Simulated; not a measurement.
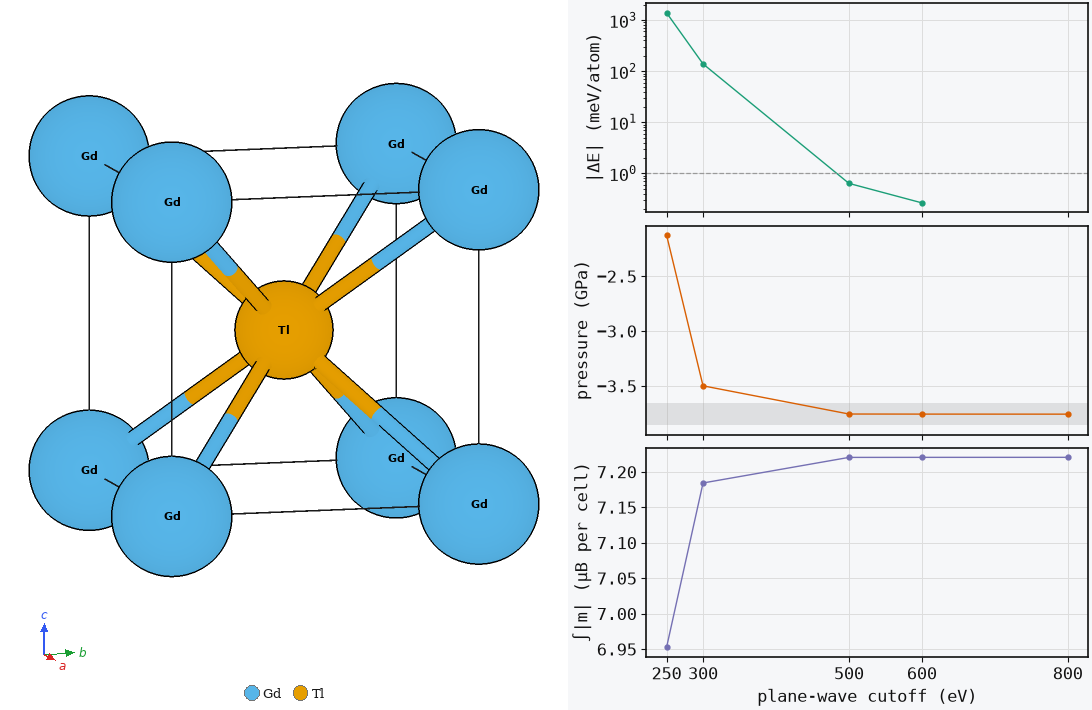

Beside the plot: the structure in its conventional cell.

One cell, run at 5 values of the plane-wave cutoff (density cutoff scaled with it).
System: GdTl (Pm-3m, 2 atoms in the cell).
Method: DFT, LDA, PAW with the program's default frozen-core files, scalar-relativistic; 10×10×10 k-mesh, Fermi–Dirac smearing of 0.05 eV, collinear spins.
ΔE is the free energy less its value at the largest setting, 800 eV.
Dashed lines or grey bands mark the tolerance: 1 meV/atom and 0.1 GPa.
The pressure holds the program's Pulay correction for the finite basis; without it, low cutoffs would be much further off.

**From which setting is the free energy converged to 1 meV/atom?**

The free energy is within 1 meV/atom of the largest setting's value from 500 eV on. It is off by 1400 meV/atom at 250 eV and 140 meV/atom at 300 eV (always above it). The smaller bases give higher energies, which fall towards the limit as the basis grows.

**How does the pressure behave (tolerance 0.1 GPa)?**

The pressure is within 0.1 GPa of the largest setting's value from 500 eV on. It is −2.13 GPa at 250 eV, −3.50 GPa at 300 eV and −3.76 GPa at 800 eV.

**And the absolute moment ∫|m|, to 0.03 μB per cell?**

The absolute moment ∫|m| is within 0.03 μB per cell of the largest setting's value from 500 eV on. It is 6.95 μB per cell at 250 eV, 7.18 μB per cell at 300 eV and 7.22 μB per cell at 800 eV.

Cost: 5 timed runs behind this (inputs of 2 atoms) took 11 to 32 s of wall time each (median 20 s), on one thread (processor not recorded). The program was a development build.
